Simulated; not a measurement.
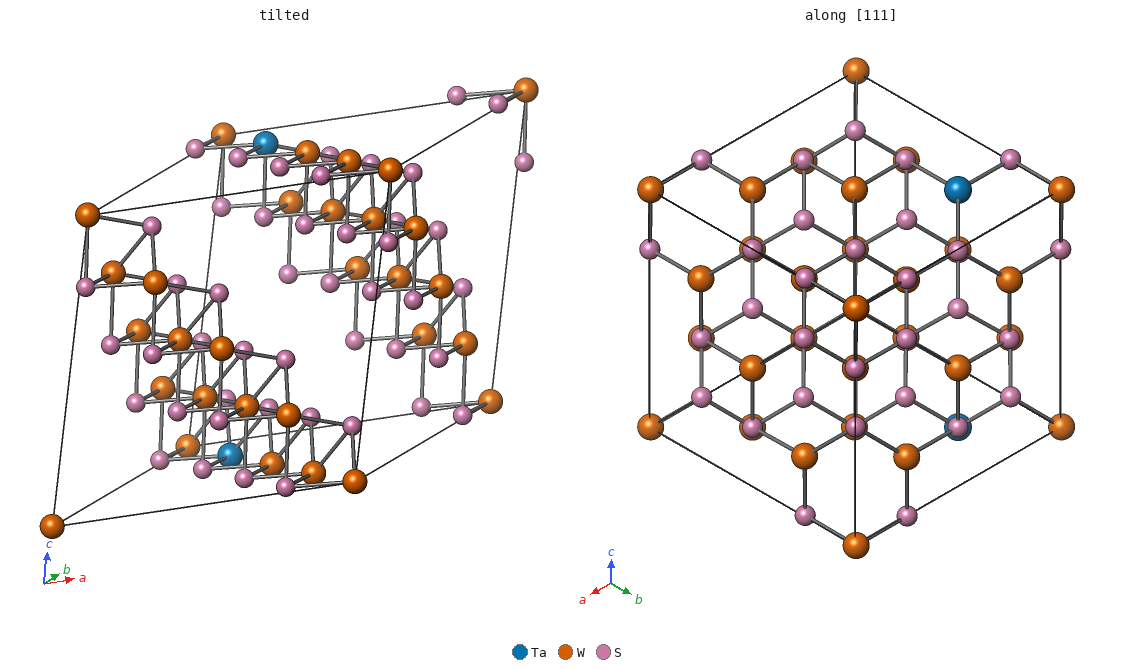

Drawn in the ball-and-stick manner and seen slightly off an axis and along [111]. The simulation cell is outlined; an atom on or near a face, edge or corner is repeated at each equivalent position. Cell: a = 10.491 Å, b = 10.491 Å, c = 10.491 Å, α = 74.85°, β = 74.85°, γ = 74.85°.

In words:

Formula: TaW15S32. It takes space group R3m (No. 160) on a rhombohedral (trigonal R) lattice. In the cell are 1 Ta, 15 W, 32 S, which makes 1 formula unit. Ta is coordinated by six S in a trigonal prismatic arrangement at about 2.5 Å. W is surrounded by six S in a trigonal prismatic arrangement at about 2.4 Å. Some metal-metal contacts may not be counted. The numbers of neighbours within bonding distance are S 3. Some metal-metal contacts may not be counted. The contacts within bonding distance build TaW15S32 layers parallel to (111).

Origin of the cell: a structure listed in the Materials Project, repeated into a supercell with a point defect put in. The atoms were relaxed in a fixed cell with the program, DFT PBE, scalar-relativistic, plane waves, PAW.

Cost: a run of the PBE relaxation behind this (48 atoms in its input) needed 47 s of wall time on 4 threads of Intel Xeon Platinum 8559C (Emerald Rapids), with a peak memory of 2.8 GiB. The host was shared, so the time is rough. The program was a development build.
